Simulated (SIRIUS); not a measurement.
# AlN: 7 runs along one coordinate

System: AlN (P6₃mc, 4 atoms in the cell).
Method: Kohn-Sham DFT of a periodic cell, PBEsol, dojo-sr-pbesol-0.4.1-standard, no spin polarisation (SIRIUS 7.10.0).

The 7 runs differ only in the geometry, by an even scaling of the cell at fixed fractional positions. The structure derives from an entry of the Crystallography Open Database.

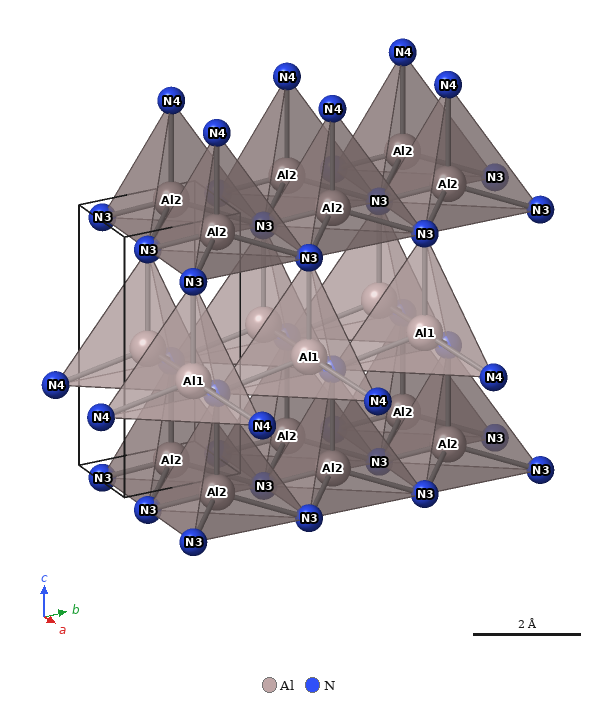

Figure 1. The structure of run 4 (polyhedral view of the cell of the calculation, repeated 2 × 3 × 1, seen slightly off an axis; polyhedra are completed across the faces of the cell; atoms are numbered from 1 in the order of the input). An atom can appear more than once, as a periodic image.

### Input of run 4
```
{
  "control": {
    "processing_unit": "cpu",
    "verbosity": 2,
    "num_bands_to_print": 15,
    "print_forces": true,
    "print_stress": true
  },
  "parameters": {
    "electronic_structure_method": "pseudopotential",
    "xc_functionals": ["XC_GGA_X_PBE_SOL", "XC_GGA_C_PBE_SOL"],
    "gk_cutoff": 9.2,
    "pw_cutoff": 18.4,
    "ngridk": [10, 10, 6],
    "shiftk": [0, 0, 0],
    "smearing": "fermi_dirac",
    "smearing_width": 0.0018374661,
    "num_bands": 15,
    "num_mag_dims": 0,
    "num_dft_iter": 100,
    "energy_tol": 1e-08,
    "density_tol": 1e-06
  },
  "iterative_solver": {
    "type": "davidson",
    "min_tolerance": 1e-09,
    "tolerance_scale": [0.1, 0.25]
  },
  "mixer": {
    "type": "anderson",
    "beta": 0.7,
    "max_history": 8
  },
  "settings": {
    "tol_ne": 1e-10,
    "pseudo_grid_cutoff": 6.5
  },
  "unit_cell": {
    "lattice_vectors": [
      [5.88271742596, 0.0, 0.0],
      [-2.94135871298, 5.094582734203, 0.0],
      [0.0, 0.0, 9.412725826761]
    ],
    "atom_coordinate_units": "lattice",
    "atom_types": ["Al", "N"],
    "atom_files": {
      "N": "N.json",
      "Al": "Al.json"
    },
    "atoms": {
      "Al": [
        [0.6666666667, 0.3333333333, 0.5],
        [0.3333333333, 0.6666666667, 0.0]
      ],
      "N": [
        [0.6666666667, 0.3333333333, 0.88],
        [0.3333333333, 0.6666666667, 0.38]
      ]
    }
  }
}
```

Command:
```bash
upf_to_json N.upf
upf_to_json Al.upf
OMP_NUM_THREADS=1 sirius.scf --input=sirius.json --output=out.json --task=0
```

Lattice vectors (Å) and fractional positions of run 4:
```
   3.113000    0.000000    0.000000
  -1.556500    2.695937    0.000000
   0.000000    0.000000    4.981000
Al  0.666667  0.333333  0.500000
Al  0.333333  0.666667  0.000000
N   0.666667  0.333333  0.880000
N   0.333333  0.666667  0.380000
```

Run 3 differs from it as follows:
```diff
-      [5.88271742596, 0.0, 0.0],
-      [-2.94135871298, 5.094582734203, 0.0],
-      [0.0, 0.0, 9.412725826761]
+      [5.843234911276, 0.0, 0.0],
+      [-2.921617455638, 5.060389873612, 0.0],
+      [0.0, 0.0, 9.349551266687]
```

### Results, with one run withheld

| run | volume per atom (Å³) | free energy per atom, from the lowest run given (meV) | pressure (GPa) | gap on the mesh (eV) |
| --- | --- | --- | --- | --- |
| 1 | 9.824 | 26.77 | 14.23 | 4.69 |
| 2 | 10.033 | 11.62 | 9.06 | 4.50 |
| 3 | 10.242 | ? | ? | ? |
| 4 | 10.451 | 0.00 | 0.13 | 4.14 |
| 5 | 10.660 | 2.38 | −3.72 | 3.96 |
| 6 | 10.869 | 9.54 | −7.21 | 3.80 |
| 7 | 11.078 | 21.04 | −10.37 | 3.64 |

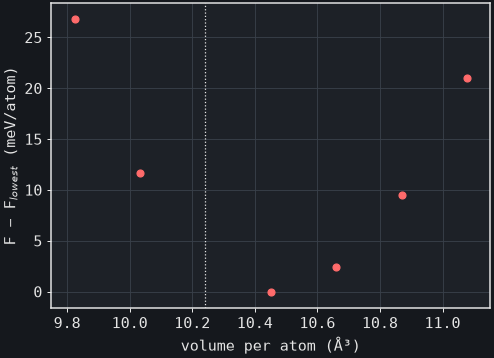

Figure 2. Free energy per atom of the runs given; the dotted line marks run 3.

Estimate the energy of run 3 from the others.

A cubic polynomial in V^(−2/3) (the Birch–Murnaghan form), fitted to the 6 runs given, misses them by under 0.01 meV per atom. With x = V^(−2/3) − 0.20894 Å⁻², it reads F = 0.0074315 − 113.74 x + 3.3854e+05 x² − 66679 x³ (meV per atom). At run 3 it gives 2.90 meV per atom, and the run itself gives 2.90. The slope of the fit gives a pressure −dF/dV of 4.38 GPa there, and the run prints 4.38 GPa. The fit has its minimum at 10.458 Å³ per atom, where V d²F/dV² gives 202 GPa. Cell shape and fractional positions are held, so this is the stiffness under even scaling; the relaxed bulk modulus wasn't computed. The gap on the mesh goes, without turning, from 4.69 eV in run 1 to 3.64 eV in run 7; run 3 has 4.31 eV. These are gaps of this functional on this mesh, which can miss the band edges; they aren't the measured gap.

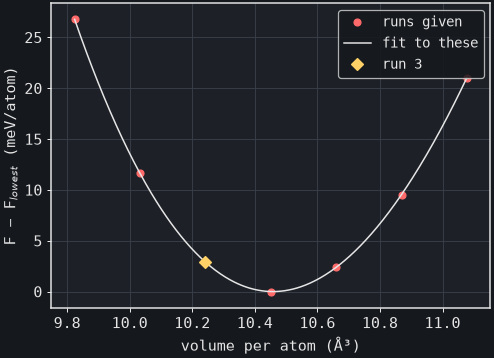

Figure 3. The fit and the withheld run.

### Some lines of the output (run 3)
```
[...]
[find] band gap (eV)                  :       4.31326915
[find] Efermi                         :       0.37234154
[find] Total energy                   :     -25.52946887 (Ha),     -51.05893774 (Ry)
[find] Free energy (E-TS)             :     -25.52946887 (Ha),     -51.05893774 (Ry)
[find] band gap (eV)                  :       4.31312004
[find] Efermi                         :       0.37234547
[find] Total energy                   :     -25.52946888 (Ha),     -51.05893775 (Ry)
[find] Free energy (E-TS)             :     -25.52946888 (Ha),     -51.05893775 (Ry)
[find] band gap (eV)                  :       4.31339466
[find] Efermi                         :       0.37233735
[find] band gap (eV)                  :       4.31332424
[find] Efermi                         :       0.37233942
[find] band gap (eV)                  :       4.31326931
[find] Efermi                         :       0.37234103
```

Time and hardware: 7 timed runs behind this (PBEsol single point; inputs of 4 atoms) took 72 to 93 s of wall time each (median 88 s), on one thread of Arm Neoverse V2. The hosts were shared, so the times are rough.
